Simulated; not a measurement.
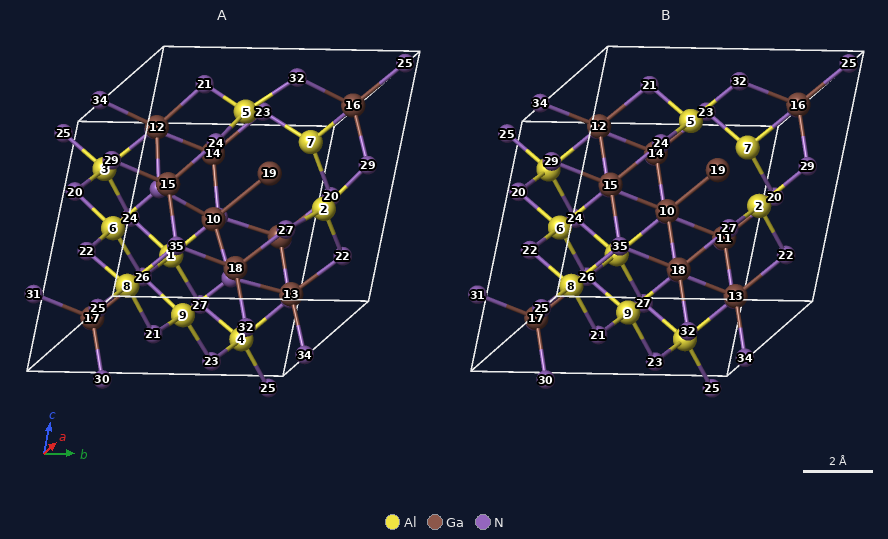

Two geometries of a defect cell of composition Al9Ga10N17, drawn at one scale. One is the start of a relaxation, the other its converged end. Style: ball-and-stick. Shown: the cell of the calculation (origin shifted), from a free direction.

These are results of an electronic-structure code, DFT PBE, scalar-relativistic, plane waves, PAW, not measurements. Set-up: plane-wave cutoff 420 eV; k-point mesh 2 × 2 × 2; occupations gaussian; smearing width 0.01 eV; mesh shifted by (0.5, 0.5, 0.5); no spin polarisation; atoms relaxed in a fixed cell; force threshold 0.025 eV/Å; at most 45 steps.

### Which geometry has the lower energy?

Structure A is the relaxed one. Case: Ga on a N site (c), charge +0, atoms relaxed at the host's cell. A Ga atom moves most: 0.39 Å along [−1 −1 −1]. Largest moves by element: Ga 0.39 Å, Al 0.33 Å, N 0.16 Å. The cell doesn't change. Among the contacts that change: Al–Ga 1.920 → 2.295 Å, Ga–Ga 1.983 → 2.206 Å, Al–N 1.909 → 1.846 Å, Ga–N 1.983 → 2.042 Å. Among the angles between lasting bonds that change: Al–N–Ga 110.2° → 100.9°, N–Al–N 107.5° → 116.4°, Al–N–Al 111.4° → 102.7°. Over 5 accepted moves (6 points after the start) the energy falls by 5.520 eV per cell of the calculation. The largest force component goes from 8.9 to 0.019 eV/Å. 1 step only repeated the SCF at the same geometry. The run took roughly 3 core-minutes on a shared host.

Limits of the set-up: the k-point mesh may be coarse for a cell with partly filled bands; the periodic images lie only 7.5 Å apart, so the values are limited by the cell's size.
